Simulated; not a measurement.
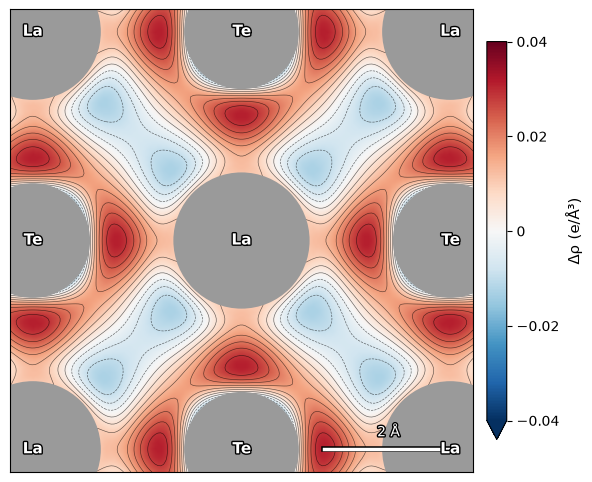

Figure 1: LaTe. Deformation density (self-consistent density less superposed neutral spherical atoms): a map on the (001) plane of the conventional cell, with grey discs over the atomic cores. Cores are masked to 1.0 Å (La) and 0.9 Å (Te).

Space group Fm-3m.

Level of theory: DFT PBE, scalar-relativistic, plane waves, PAW.

In a PAW calculation such maps are meaningful between the atoms, not at the nuclei.

Input

```
crystal:
  lattice:
    - [0.0, 3.218, 3.218]
    - [3.218, 0.0, 3.218]
    - [3.218, 3.218, 0.0]
  atoms:
    - { symbol: La, position: [0.0, 0.0, 0.0] }
    - { symbol: Te, position: [0.5, 0.5, 0.5] }
basis:
  ecutwfc: 420
  fft_grid_basis: typed
kpoints:
  mp_grid: { grid: [8, 8, 8] }
hamiltonian:
  xc: pbe
  pseudopotentials: { kind: paw }
scf:
  occupations: { method: gaussian, width: 0.05 }
output:
  forces: true
  stress: true
  eigenvalues: true
  bader: true
  write_density: true
  volumetric_format: npy
  elf: true
```

Launched as:

```sh
dft run input.yaml --threads 1 --pin off --max-ram 3072MiB --backend cpu --events-out ev --progress --plain --runs-dir out
```

The picture shows the conventional cell (a = 6.44 Å, b = 6.44 Å, c = 6.44 Å, α = 90.00°, β = 90.00°, γ = 90.00°).

Describe the bonding charge.

La–Te (3.22 Å): Δρ is +0.02 e/Å³ at the midpoint.
- Over the whole cell, outside the masked cores, the largest gain, 0.03 e/Å³, lies 1.3 Å from a tellurium nucleus and 1.9 Å from a lanthanum one, and the largest loss, 0.016 e/Å³, lies 1.6 Å from a lanthanum nucleus.
- The rearranged charge, half the integral of |Δρ|, is about 0.16 e an atom.
- Bader charges: La +1.40 and Te −1.40 e.

Does the calculation give a gap?

It is a metal at this level of theory.

Cost of the run: 10 s on 1 thread of Arm Neoverse V1, with other jobs on the host, peak memory 0.35 GiB.
